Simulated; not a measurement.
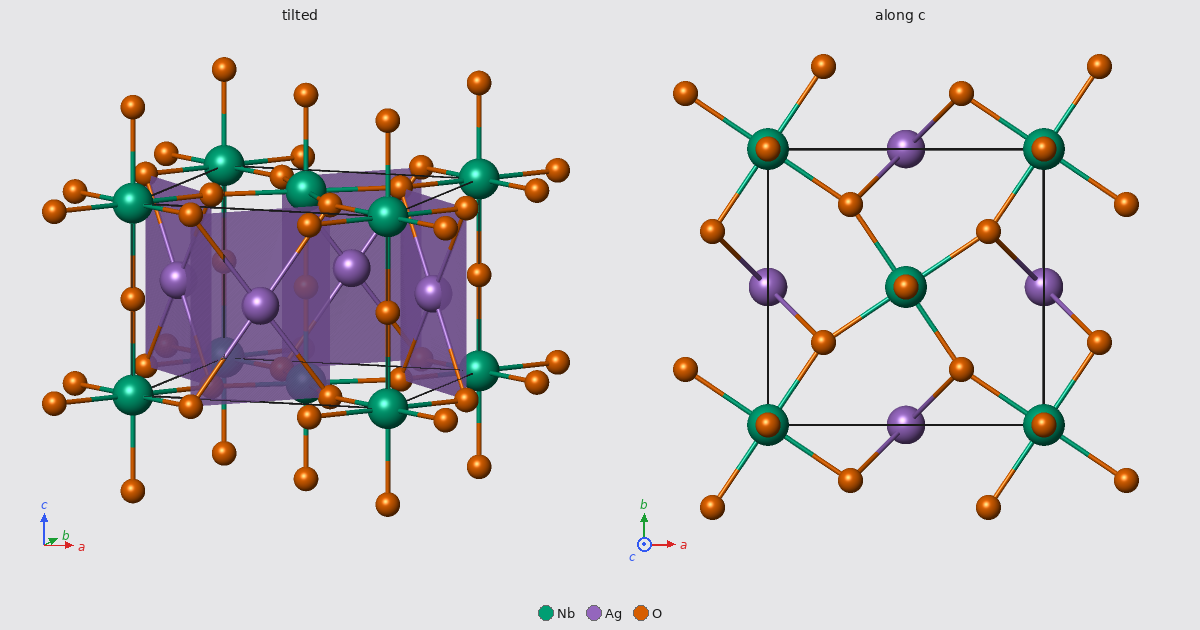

Crystal structure, polyhedral style, seen slightly off an axis and along the c axis. The edges of the simulation cell are marked. A few atoms beyond the faces are included.

Here is the input:
```yaml
crystal:
  lattice:
    - [5.5351444686, 0.0, 0.0]
    - [0.0, 5.5351444686, 0.0]
    - [0.0, 0.0, 3.966698348]
  atoms:
    - { symbol: Nb, position: [0.5, 0.5, 0.0] }
    - { symbol: Nb, position: [0.0, 0.0, 0.0] }
    - { symbol: Ag, position: [0.5, 0.0, 0.5] }
    - { symbol: Ag, position: [0.0, 0.5, 0.5] }
    - { symbol: O, position: [0.5, 0.5, 0.5] }
    - { symbol: O, position: [0.0, 0.0, 0.5] }
    - { symbol: O, position: [0.7988568713, 0.7011431287, 0.0] }
    - { symbol: O, position: [0.2011431287, 0.2988568713, 0.0] }
    - { symbol: O, position: [0.7011431287, 0.2011431287, 0.0] }
    - { symbol: O, position: [0.2988568713, 0.7988568713, 0.0] }
kpoints:
  mp_grid: { grid: [6, 6, 6] }
  band_path:
    path:
      - [0.0, 0.0, 0.0]
      - [0.0, 0.5, 0.0]
      - [0.5, 0.5, 0.0]
      - [0.0, 0.0, 0.5]
      - [0.0, 0.5, 0.5]
      - [0.5, 0.5, 0.5]
    npoints: 1
hamiltonian:
  xc: r2scan
scf:
  occupations: { method: fixed }
  n_extra_bands: 6
output:
  forces: true
  stress: true
  eigenvalues: true
```
Run as:
```sh
dft run input.yaml --threads 4 --pin off --max-ram 7372MiB --backend cpu --events-out ev --progress --plain --runs-dir out
```

Results below were computed with an electronic-structure code, DFT, r2SCAN, plane waves, PAW; the settings were plane waves up to 500 eV, 6×6×6 k-mesh, no spin polarisation.

What does the calculation say: metal or gapped?

Answer. A semiconductor at this level, with a gap of 1.36 eV, direct.

Under what pressure is the structure?

Answer. The computed pressure is 0.0 GPa, close to zero.

The model was built from a structure listed in the Materials Project. Earlier steps of the study may have refined or changed the cell and positions. The program was used for an electronic-structure calculation on it.

The r2SCAN single point behind this (10 atoms in its input) took 11 s of wall time on 4 threads of Intel Xeon Platinum 8259CL (Skylake/Cascade Lake), with a peak memory of 0.94 GiB. The host was shared, and the program was a development build.
